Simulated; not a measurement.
System: BI3.

Space group P6_3/m. Spin-orbit coupling, left out here, splits and shifts the levels of such heavy elements, by tenths of an eV up to several eV.

```
B I
1.0
     6.99090    0.00000    0.00000
    -3.49545    6.05430    0.00000
     0.00000    0.00000    7.36420
B I
2 6
Direct
  0.33333 0.66667 0.25000
  0.66667 0.33333 0.75000
  0.03930 0.35700 0.25000
  0.68230 0.03930 0.75000
  0.64300 0.68230 0.25000
  0.96070 0.64300 0.75000
  0.31770 0.96070 0.25000
  0.35700 0.31770 0.75000
```

Method: DFT PBE, scalar-relativistic, plane waves, PAW.

What makes up the frontier states of this crystal?

It is gapped, with a Kohn–Sham gap of 2.6 eV at the computed k-points. The top of the valence band: I 5p (over 95 %) by Löwdin projection on a minimal orbital set; in space I over 95 % and B little. The bottom of the conduction band: B 2p (65 %) and I 5p (35 %) by Löwdin projection on a minimal orbital set; in space I about 65 % and B about 35 %. The two measures disagree here: the projection uses a minimal set of atomic orbitals, while the spatial cells share out diffuse density by volume.

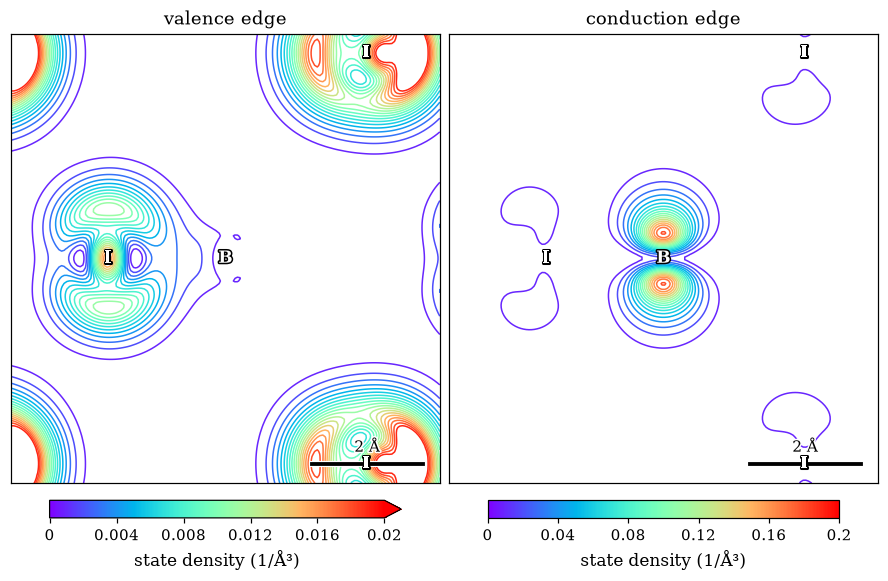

Computed densities of these states (windows −0.6 to 0.0 eV and +2.5 to +3.2 eV about the valence-band maximum) on the (100) plane of the conventional cell.

The plotted fields are those of the smooth pseudo-waves, so they aren't physical inside the PAW spheres.

Run time: 63 s on 2 threads of Arm Neoverse N1 (shared host), peak memory 0.92 GiB.
